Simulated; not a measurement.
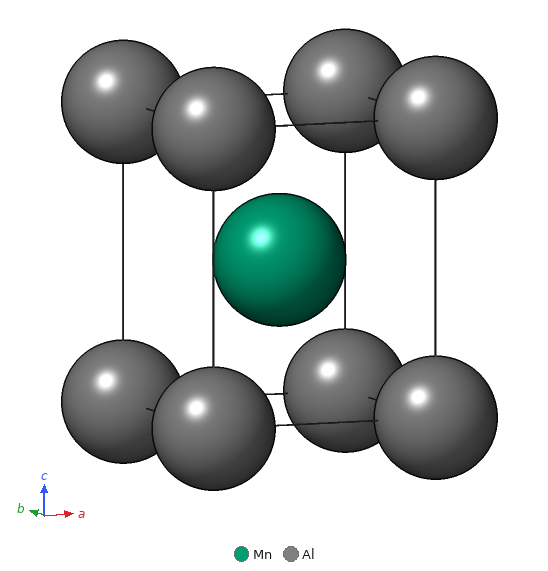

The crystal in a spheres-only representation, seen slightly off an axis. The lines enclose the conventional unit cell; boundary atoms appear with their images.

**Which compound is drawn?**

MnAl. The cell holds 1 Mn, 1 Al, counting shared atoms by their share.

**Identify the space group.**

P4/mmm (No. 123), with Mn on 1d and Al on 1a.

**Structure type?**

CuAu (L1₀) type.

It goes back to a structure listed in the Materials Project. It was relaxed with DFT PBE, scalar-relativistic, plane waves, PAW under a constraint or pressure on the cell, so some stress remains.

Run time: the run behind this (2 atoms in its input) took 40 s of wall time on one thread (processor not recorded). The program was a development build.
